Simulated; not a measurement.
# Run report: Mo, single-point calculation (part 2 of 2)

The same run, continued: Mo (slab, 20 atoms in the cell); DFT PBE+D3(BJ), scalar-relativistic, plane waves, PAW, no spin polarisation; cutoff 420 eV, 3×3×1 k-mesh, Gaussian smearing of 0.1 eV. The structure derives from an entry of the Crystallography Open Database. It belongs to a series of runs on one base structure; here: the slab at its places in the relaxed adsorbed structure.

Geometry of the input (Å; fractional positions):
```
6.2604  0.0000  0.0000
0.0000  6.2604  0.0000
0.0000  0.0000  24.2604
Mo 0.2500  0.7500  0.3298
Mo 0.2500  0.2500  0.3298
Mo 0.7500  0.7500  0.3298
Mo 0.7500  0.2500  0.3298
Mo 0.5000  0.5000  0.3943
Mo 0.5000  0.0000  0.3943
Mo 0.0000  0.5000  0.3943
Mo 0.0000  0.0000  0.3943
Mo 0.7457  0.2540  0.4578
Mo 0.7505  0.7505  0.4593
Mo 0.2507  0.2508  0.4566
Mo 0.2541  0.7457  0.4577
Mo 0.0030  0.0032  0.5201
Mo 0.0004  0.4977  0.5253
Mo 0.4977  0.0003  0.5253
Mo 0.4986  0.4985  0.5253
Mo 0.2224  0.7576  0.5874
Mo 0.2526  0.2526  0.5804
Mo 0.7692  0.7690  0.5857
Mo 0.7574  0.2223  0.5874
```

## Output, continued
```
  k-point 1: bands = ["-56.8790", "-56.8104", "-56.7580", "-56.7466", "-56.6770", "-56.6246", "-56.5992", "-56.5962", "-56.5927", "-56.5838", "-56.5738", "-56.5613", "-56.4793", "-56.4676", "-56.4577", "-56.4396", "-56.4275", "-56.4179", "-56.3869", "-56.3614", "-31.4944", "-31.4747", "-31.4458", "-31.4305", "-31.4124", "-31.3984", "-31.3117", "-31.2654", "-31.2526", "-31.2265", "-31.1474", "-31.1093", "-31.0691", "-31.0320", "-31.0208", "-30.9991", "-30.9942", "-30.9403", "-30.9120", "-30.8711",
      "-30.8007", "-30.7653", "-30.7590", "-30.7433", "-30.7340", "-30.7190", "-30.6827", "-30.6755", "-30.6558", "-30.6417", "-30.6223", "-30.6100", "-30.5999", "-30.5702", "-30.5352", "-30.5097", "-30.5089", "-30.4652", "-30.4495", "-30.4049", "-30.3572", "-30.3381", "-30.3242", "-30.3149", "-30.2931", "-30.2797", "-30.2699", "-30.2628", "-30.2513", "-30.2462", "-30.2324", "-30.2257", "-30.2045", "-30.1762", "-30.1699", "-30.1558", "-30.1477", "-30.1263", "-30.1033", "-30.0723",
      "-1.7065", "-0.6772", "-0.5547", "-0.4461", "-0.3882", "-0.2166", "-0.1515", "-0.0963", "-0.0820", "-0.0623", "-0.0227", "0.3870", "0.5579", "0.6200", "0.6704", "0.7450", "0.7740", "0.8367", "0.8480", "0.9695", "0.9874", "1.1090", "1.1734", "1.2252", "1.3411", "1.4231", "1.4849", "1.4982", "1.6040", "1.6436", "1.7048", "1.9404", "2.0875", "2.2478", "2.3057", "2.3870", "2.4499", "2.5341", "2.6101", "2.6203",
      "2.7793", "2.8138", "2.9188", "3.0566", "3.1649", "3.1925", "3.2368", "3.2911", "3.3666", "3.3908", "3.5239", "3.5374", "3.5780", "3.6105", "3.7193", "3.9492", "4.1242", "4.3053", "4.4125", "4.4426", "4.5084", "4.5366", "4.6555", "4.6899", "4.7304", "4.7797", "4.8609", "4.9128", "5.0544", "5.1502", "5.2441", "5.2970", "5.3715", "5.4758", "5.4977", "5.5734", "5.6299", "5.6991", "5.7510", "5.7734",
      "5.7884", "5.8300", "5.8772", "5.9434", "6.0374", "6.0845", "6.1219", "6.2493"]
  k-point 2: bands = ["-56.8790", "-56.8104", "-56.7580", "-56.7466", "-56.6770", "-56.6246", "-56.5992", "-56.5961", "-56.5927", "-56.5838", "-56.5738", "-56.5613", "-56.4794", "-56.4675", "-56.4578", "-56.4395", "-56.4275", "-56.4180", "-56.3869", "-56.3614", "-31.4944", "-31.4747", "-31.4459", "-31.4306", "-31.4123", "-31.3984", "-31.3118", "-31.2653", "-31.2525", "-31.2267", "-31.1474", "-31.1094", "-31.0691", "-31.0320", "-31.0207", "-30.9990", "-30.9940", "-30.9403", "-30.9121", "-30.8710",
      "-30.8007", "-30.7654", "-30.7589", "-30.7433", "-30.7340", "-30.7191", "-30.6826", "-30.6755", "-30.6559", "-30.6418", "-30.6223", "-30.6100", "-30.5999", "-30.5702", "-30.5352", "-30.5097", "-30.5089", "-30.4653", "-30.4494", "-30.4048", "-30.3571", "-30.3381", "-30.3242", "-30.3150", "-30.2932", "-30.2796", "-30.2699", "-30.2628", "-30.2513", "-30.2462", "-30.2324", "-30.2256", "-30.2044", "-30.1761", "-30.1700", "-30.1558", "-30.1476", "-30.1263", "-30.1034", "-30.0722",
      "-1.7065", "-0.6772", "-0.5546", "-0.4461", "-0.3882", "-0.2167", "-0.1516", "-0.0964", "-0.0816", "-0.0622", "-0.0228", "0.3870", "0.5580", "0.6200", "0.6703", "0.7450", "0.7739", "0.8367", "0.8479", "0.9694", "0.9877", "1.1089", "1.1736", "1.2252", "1.3410", "1.4233", "1.4847", "1.4982", "1.6043", "1.6433", "1.7048", "1.9406", "2.0872", "2.2478", "2.3058", "2.3868", "2.4498", "2.5345", "2.6097", "2.6207",
      "2.7792", "2.8140", "2.9189", "3.0567", "3.1651", "3.1924", "3.2365", "3.2913", "3.3666", "3.3908", "3.5238", "3.5375", "3.5782", "3.6105", "3.7191", "3.9492", "4.1243", "4.3051", "4.4121", "4.4426", "4.5081", "4.5367", "4.6561", "4.6902", "4.7306", "4.7806", "4.8609", "4.9127", "5.0535", "5.1501", "5.2443", "5.2971", "5.3716", "5.4759", "5.4977", "5.5732", "5.6302", "5.6990", "5.7510", "5.7737",
      "5.7886", "5.8296", "5.8774", "5.9429", "6.0370", "6.0846", "6.1219", "6.2494"]
  k-point 4: bands = ["-56.8542", "-56.7984", "-56.7916", "-56.7633", "-56.6576", "-56.6200", "-56.6103", "-56.5952", "-56.5917", "-56.5872", "-56.5821", "-56.5660", "-56.4694", "-56.4628", "-56.4566", "-56.4357", "-56.4324", "-56.4146", "-56.3806", "-56.3708", "-31.4521", "-31.4072", "-31.3884", "-31.3757", "-31.3545", "-31.3068", "-31.2916", "-31.2650", "-31.2277", "-31.2172", "-31.2037", "-31.1736", "-31.1100", "-31.0827", "-31.0580", "-30.9867", "-30.9808", "-30.9622", "-30.9277", "-30.9160",
      "-30.8836", "-30.8544", "-30.8408", "-30.7869", "-30.7339", "-30.7280", "-30.7164", "-30.6787", "-30.6463", "-30.6157", "-30.5907", "-30.5891", "-30.5772", "-30.5692", "-30.5393", "-30.5187", "-30.4742", "-30.4287", "-30.4099", "-30.3867", "-30.3738", "-30.3585", "-30.3553", "-30.3321", "-30.2894", "-30.2848", "-30.2521", "-30.2443", "-30.2399", "-30.2345", "-30.2322", "-30.2176", "-30.2014", "-30.1866", "-30.1746", "-30.1569", "-30.1447", "-30.1336", "-30.0849", "-30.0766",
      "-1.2009", "-0.2545", "-0.2359", "-0.0740", "-0.0156", "0.0161", "0.0393", "0.1072", "0.1406", "0.3000", "0.3597", "0.4412", "0.7136", "0.7761", "0.7804", "0.8138", "0.9337", "0.9802", "1.0234", "1.1318", "1.1618", "1.2002", "1.2493", "1.2770", "1.4002", "1.4261", "1.4951", "1.5279", "1.5461", "1.6031", "1.7285", "1.8985", "1.9252", "2.0492", "2.0846", "2.1246", "2.1874", "2.2476", "2.2991", "2.3180",
      "2.3554", "2.3770", "2.4669", "2.4915", "2.6021", "2.6774", "2.7862", "2.8480", "2.9043", "3.3279", "3.3774", "3.3895", "3.5855", "3.7365", "3.7809", "3.8210", "3.9035", "3.9665", "4.1331", "4.1806", "4.3023", "4.3371", "4.3892", "4.4440", "4.4988", "4.5854", "4.6660", "4.7945", "5.0875", "5.1620", "5.2428", "5.2681", "5.3718", "5.4126", "5.4515", "5.5486", "5.6136", "5.6310", "5.6564", "5.7610",
      "5.7964", "5.8073", "5.9141", "5.9642", "6.0334", "6.0509", "6.2690", "6.3036"]
```

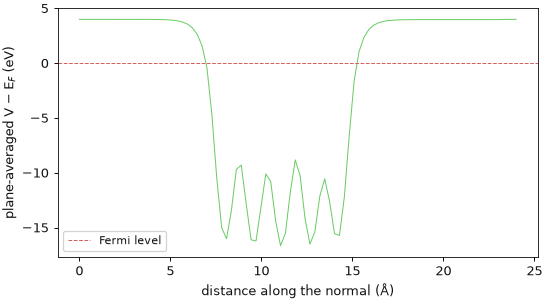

**Figure 1.** Plane average of the electrostatic potential energy of an electron across the cell, from the Fermi level. The vacuum level lies 3.97 eV above the Fermi level on the upper side and 3.99 eV on the lower.

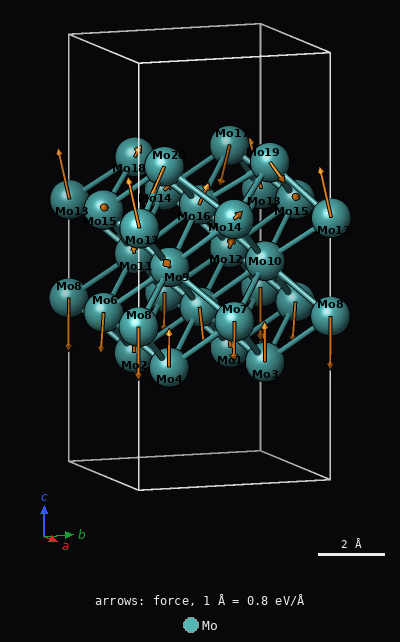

**Figure 2.** Forces on the atoms as orange arrows (ball-and-stick view of the cell of the calculation, with the vacuum cut short, seen slightly off an axis; atoms are numbered from 1 in the order of the input); the smallest are left out. The largest act on Mo8 (1.36 eV/Å); Mo13 (1.32 eV/Å); Mo17, Mo20 (1.21 eV/Å); Mo6, Mo7 (1.05 eV/Å), among others. The geometry is not a stationary point of this energy.

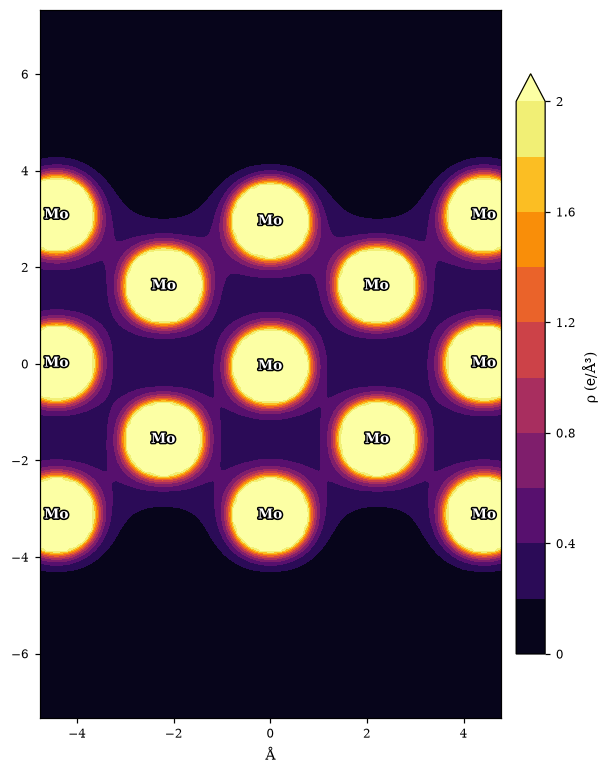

**Figure 3.** Valence electron density on the (110) plane of the calculation cell, a cut from vacuum to vacuum. The section cuts through Mo sites. Mo–Mo (2.58 Å): ρ at the midpoint is about 0.5 e/Å³. Mo–Mo (2.68 Å): ρ at the midpoint is about 0.4 e/Å³. Mo–Mo (2.71 Å): the density is about 0.41 e/Å³ at the midpoint. Mo–Mo (2.74 Å): the density is about 0.36 e/Å³ at the midpoint. The density dies away to nearly zero in the vacuum. The plotted fields are those of the smooth pseudo-waves, so they aren't physical inside the PAW spheres.

## Summary

- outcome: converged
- electrons treated: 280
- free energy: −99113.5484 eV
- work function, top face: 3.97 eV
- work function, bottom face: 3.99 eV
- Fermi energy: 4.345 eV
- gap on the k-point mesh: none (metallic)
- work function (upper face): 3.97 eV
- largest force (length of the vector): 1.360 eV/Å
- hardware: 4 threads of Arm Neoverse V2, 24 GiB of memory available, shared host
- wall time: 28 s (CPU time 1.8 min)
- peak memory: 2.9 GiB
